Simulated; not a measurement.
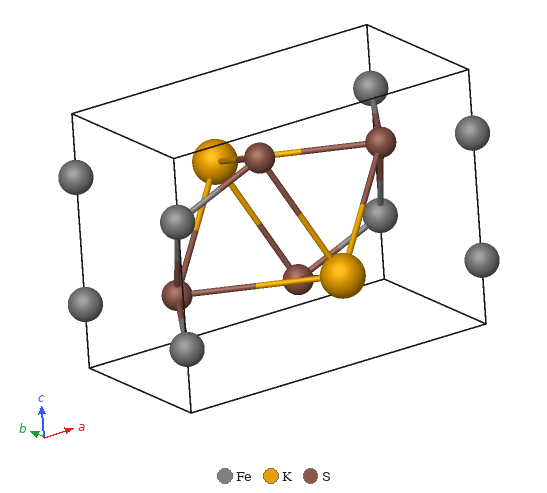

Shown here is a ball-and-stick view of the crystal, taken slightly off an axis. The wireframe shows the simulation cell.

```
CELL_PARAMETERS angstrom
3.51454 5.60136 0.00000
3.51454 -5.60136 0.00000
2.13153 0.00000 -4.94935
ATOMIC_POSITIONS crystal
Fe 0.99900 0.00100 0.75000
Fe 0.00100 0.99900 0.25000
K 0.35000 0.65000 0.75000
K 0.65000 0.35000 0.25000
S 0.31300 0.08300 0.87800
S 0.91700 0.68700 0.62200
S 0.68700 0.91700 0.12200
S 0.08300 0.31300 0.37800
```

Setup: DFT, PAW plane waves, r2SCAN; a kinetic-energy cutoff of 500 eV, Brillouin-zone sampling on a 3×3×4 mesh, Fermi-Dirac smearing of 0.1 eV, collinear spins.

Describe the magnetic solution.

Answer. In the lowest state found: antiferromagnetic (within this cell). Site moments: 1 Fe +3.3 μB and 1 Fe −3.3 μB. The net spin moment of the whole cell is 0.0 μB.

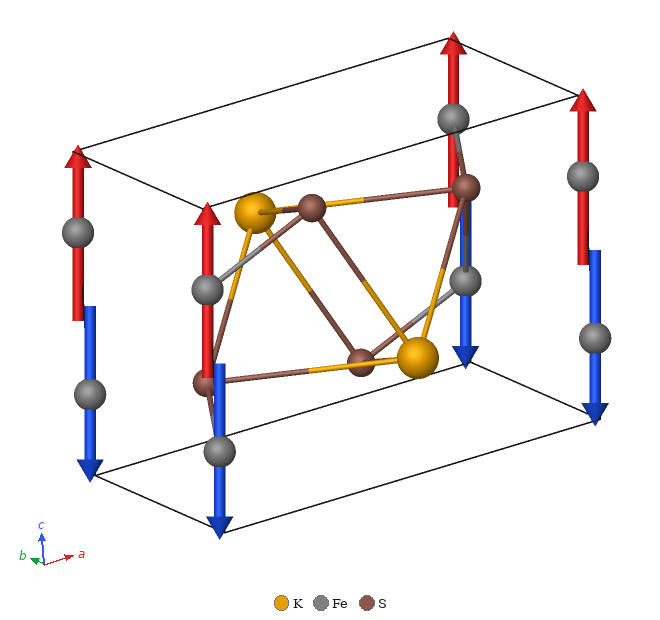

Arrows are the site magnetic moments above 0.25 μB (those induced on non-metal atoms are left out); longer means larger, and red and blue are up and down (without spin-orbit coupling the axis itself is arbitrary).

This is an entry, possibly a prediction, of the Crystallography Open Database, not relaxed. It went into a calculation with the program.

Run time: the run behind this (8 atoms in its input) took 4.9 min of wall time on one thread (processor not recorded). The program was a development build.
